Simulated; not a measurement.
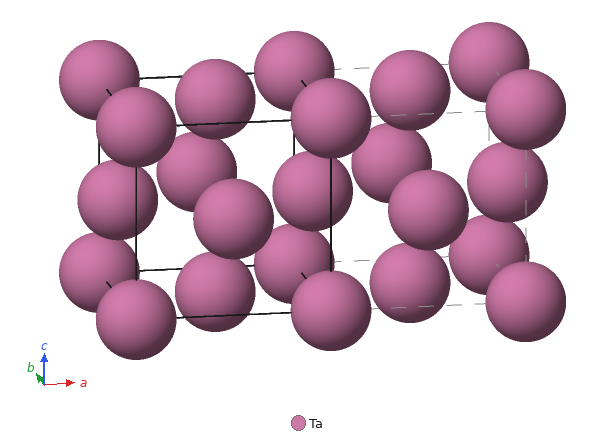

Shown here is a spheres-only view of the crystal, taken slightly off an axis. Shown are 2×1×1 repeats of the conventional unit cell, one of them outlined in solid lines.

Ta, space group Fm-3m (No. 225), a = 4.22 Å, b = 4.22 Å, c = 4.22 Å, α = 90.00°, β = 90.00°, γ = 90.00°.

Level of theory and settings: unnamed code, DFT PBE, scalar-relativistic, plane waves, PAW, E_cut = 420 eV, k-points about 0.25 Å⁻¹ apart, Gaussian smearing of 0.1 eV, no spin polarisation.

### Predict the gap.

No gap: in this calculation bands cross the Fermi level.

### Which way would the volume go on relaxing?

The computed pressure is 0.0 GPa, close to zero.

Provenance: a structure based on an entry of the Crystallography Open Database. Earlier steps of the study, as a rule a relaxation of our own, may have changed the cell and positions, so they can lie some per cent off the listed ones. A calculation with the program used it as input.

The PBE single point behind this took 6.5 s (wall time) on one thread of Arm Neoverse V1, with a peak memory of 0.38 GiB. Launch command: `dft run input.yaml --threads 1 --pin off --max-ram 2560MiB --backend cpu --events-out ev --progress --plain --runs-dir out`. The host was shared, and the program was a development build.
